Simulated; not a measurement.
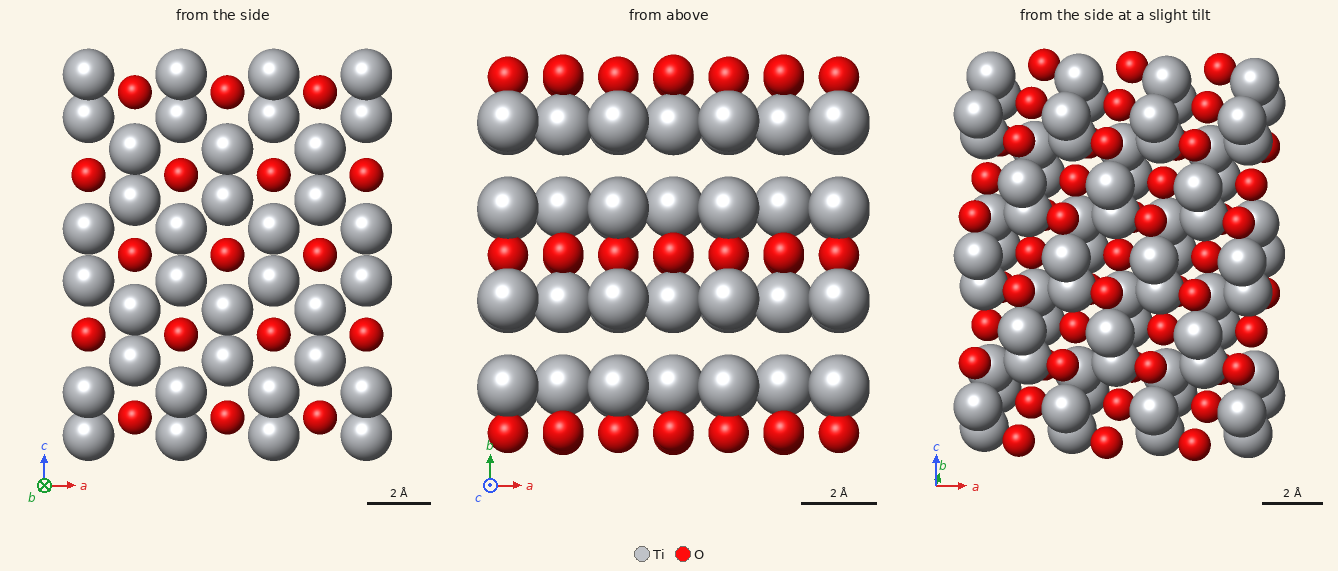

A spheres-only picture of a periodic slab, seen from the side, from above and from the side at a slight tilt. The surface normal points up in side views; the vacuum is left out. 3×2 cells are drawn in the plane, with atoms at the edges repeated.

The cell holds 10 Ti, 5 O. The slab was cut from bulk Ti2O (P-3m1).

**How is each face terminated?**

The top face ends in Ti, the bottom face in Ti. The two faces are alike.

**What height do the atoms span?**

About 12 Å from the lowest to the highest atom.

**Which lattice plane is parallel to the surface?**

(1 0 0).

Results below were computed with an electronic-structure code, DFT PBE, scalar-relativistic, plane waves, PAW; the settings were E_cut = 420 eV, k-grid 12×7×1, Gaussian smearing of 0.1 eV, no spin polarisation.

**Predict the work functions of both surfaces.**

3.63 eV on both faces.

Its origin is a structure based on an entry of the Crystallography Open Database, from which, or from its relaxed cell, a slab was cut. The atoms were relaxed in a fixed cell with DFT PBE, scalar-relativistic, plane waves, PAW.

The PBE relaxation behind this (15 atoms in its input) needed 13 min (wall time) on 2 threads of AMD EPYC 7R43 (Zen 3), with a peak memory of 1.2 GiB. Launch command: `dft run input.yaml --threads 2 --pin off --max-ram 5120MiB --backend cpu --events-out ev --progress --plain --runs-dir out`. The host was shared with other jobs. The program was a development build.
